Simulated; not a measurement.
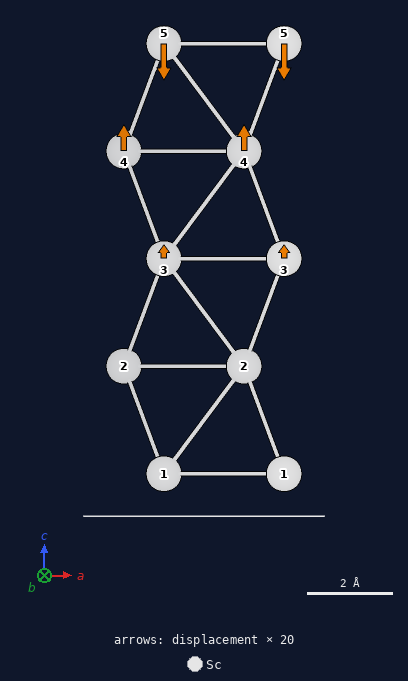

This is a constrained relaxation of a slab of composition Sc (cut from the P6_3/mmc phase). The starting structure is drawn; orange arrows show the displacements, magnified 20 times.

A ball-and-stick model of the 2 × 2 repeat of the cell, outlined in the plane, without the vacuum, seen along the b axis.

Case: clean slab, lower half held. The slab is the (0 0 1) face of Sc. 2 atoms are held fixed.

Computed with DFT PBEsol, scalar-relativistic, plane waves, PAW.

Input file:
```yaml
crystal:
  lattice:
    - [3.2769193512, 0.0, 0.0]
    - [-1.6384596756, 2.8378954042, 0.0]
    - [0.0, 0.0, 27.1650156205]
  atoms:
    - { symbol: Sc, position: [0.6666666667, 0.3333333333, 0.3129024521] }
    - { symbol: Sc, position: [0.3333333333, 0.6666666667, 0.4064512261] }
    - { symbol: Sc, position: [0.6666666667, 0.3333333333, 0.5] }
    - { symbol: Sc, position: [0.3333333333, 0.6666666667, 0.5935487739] }
    - { symbol: Sc, position: [0.6666666667, 0.3333333333, 0.6870975479] }
basis:
  ecutwfc: 420
kpoints:
  mp_grid: { grid: [9, 9, 1] }
hamiltonian:
  xc: pbesol
scf:
  occupations: { method: gaussian, width: 0.1 }
output:
  forces: true
  eigenvalues: true
relax:
  adjacent_minimum: "off"
  f_tol: 0.03
  max_steps: 70
  constraints: [{ sites: [0, 1] }]
efield:
  axis: 3
  dipole_correction: true
```

> What happened in the run?

Sc5 moves most: 0.044 Å along the normal (−c). The lattice vectors keep their values. Near-neighbour distances that change, for instance: Sc4–Sc5 3.168 → 3.107 Å, Sc2–Sc3 3.168 → 3.182 Å. Over 2 geometry steps the energy falls by 6.9 meV per cell of the calculation. Largest force component left free by the constraints: 0.2 eV/Å at the start, 0.0021 eV/Å at the end. The run took roughly 29 core-seconds on a shared host.
